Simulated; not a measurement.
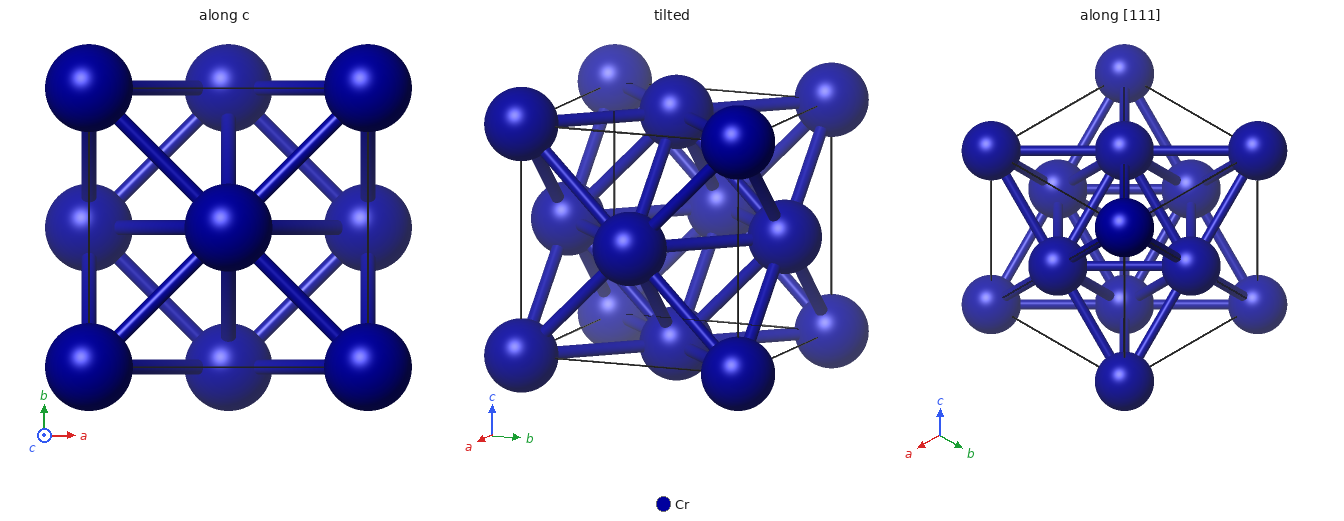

Shown here is a ball-and-stick view of the crystal, taken along the c axis, slightly off an axis and along [111]. The box is the conventional unit cell; atoms on or close to its faces, edges and corners are drawn wherever they repeat.

Lattice: a = 3.693 Å, b = 3.693 Å, c = 3.693 Å, α = 90.00°, β = 90.00°, γ = 90.00°.

Treated as bonds: Cr–Cr up to 2.92 Å (cut-off distances).

### Count the atoms in the cell.

4 (chromium), counting shared atoms by their share.

### To which lattice type does it belong?

Face-centred cubic.

### Space group?

Fm-3m (No. 225), with Cr on 4a.

### Give the prototype.

Face-centred cubic (Cu type).

### In how many dimensions do the bonds extend?

The bonds build a three-dimensional framework.

It goes back to a structure as deposited in the Crystallography Open Database. The cell was then strained or its atoms displaced on purpose. The program was used for an electronic-structure calculation on it.

At this level of theory the cell isn't at rest (stretched, at -12 GPa), so its distances can differ from those at equilibrium, the more so the softer the solid.

Time and hardware: the PBE single point behind this took 3 s of wall time on one thread of Arm Neoverse V1. The command was `dft run input.yaml --threads 1 --pin off --max-ram 2560MiB --backend cpu --events-out ev --progress --plain --runs-dir out`. The host was shared, so the time is rough. The program was a development build.
